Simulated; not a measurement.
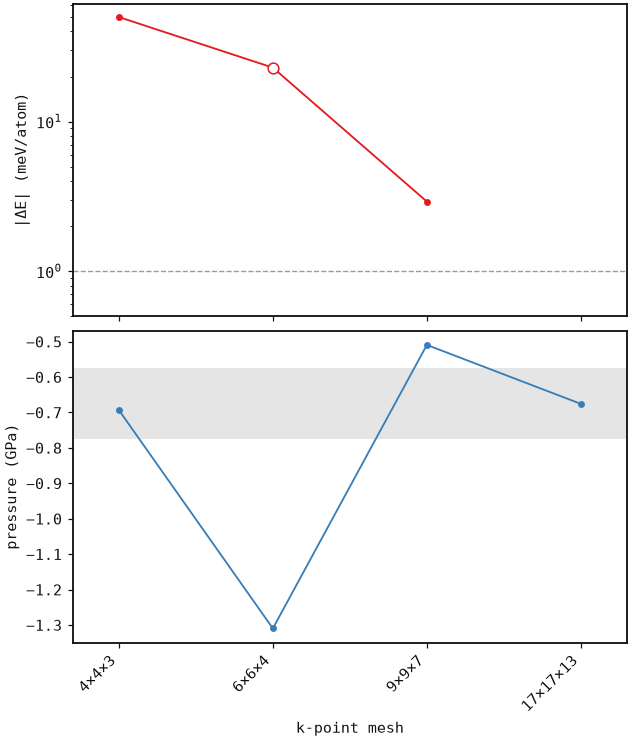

Convergence test: the k-point mesh is varied and all else is held.
System: ZnPt (P4/mmm, 2 atoms in the cell).
Method: DFT, r2SCAN, all-electron LAPW, scalar-relativistic; cutoff 301.6 eV, Fermi–Dirac smearing of 0.05 eV.
ΔE is the free energy less its value at the densest setting, 17×17×13.
Dashed lines or grey bands mark the tolerance: 1 meV/atom and 0.1 GPa.
On logarithmic panels, open markers lie below the reference value and filled ones above.

What is enough for the free energy to 1 meV/atom?

Answer. The free energy at the last setting but one, 9×9×7, is still more than 1 meV/atom from the densest setting's value, so the scan doesn't show it converged. It is off by 50 meV/atom at 4×4×3, 23 meV/atom at 6×6×4 and 2.9 meV/atom at 9×9×7.

And the pressure, to 0.1 GPa?

Answer. The pressure at the last setting but one, 9×9×7, is still more than 0.1 GPa from the densest setting's value, so the scan doesn't show it converged. The closer agreement at 4×4×3 is by chance. It is −0.69 GPa at 4×4×3, −1.31 GPa at 6×6×4, −0.51 GPa at 9×9×7 and −0.68 GPa at 17×17×13.

Time and hardware: 4 timed runs behind this (inputs of 2 atoms) took 5.1 to 67 s of wall time each, on one thread (processor not recorded). The program was a development build.
